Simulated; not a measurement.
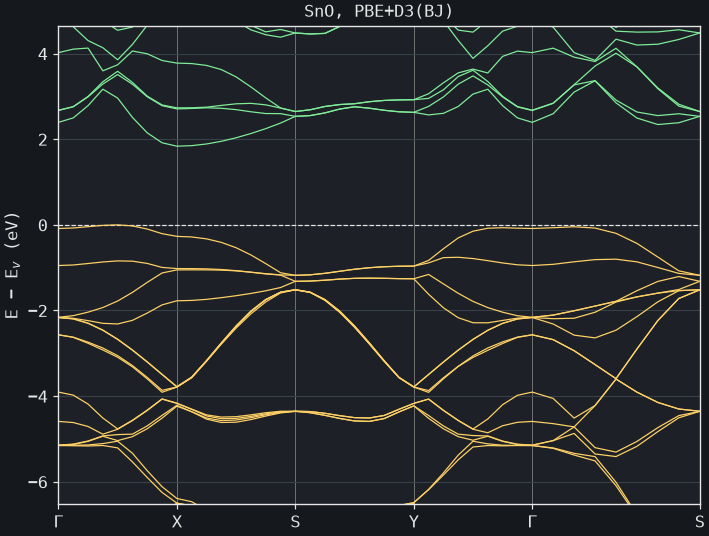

Band structure of SnO (slab), 8 atoms in the cell, bilayer, upper layer shifted by (0.5, 0). Computed with an electronic-structure code: DFT PBE+D3(BJ), scalar-relativistic, plane waves, PAW, no spin polarisation, 6×6×1 k mesh, Gaussian smearing of 0.02 eV. Energies are counted from the top of the valence band.

A semiconductor. The gap along this path is 1.84 eV and indirect, from the valence-band top between Γ and X to the conduction-band bottom at X; the smallest direct gap is 2.11 eV, at X. The top valence band spans 1.2 eV and the lowest conduction band 1.5 eV. The direct gaps are 2.11 eV at X, 3.71 eV at S and 3.59 eV at Y.

Run time: the PBE+D3(BJ) relaxation behind this took 94 s of wall time on 2 threads of Intel Xeon 6975P-C (Granite Rapids). Shared host; development build.
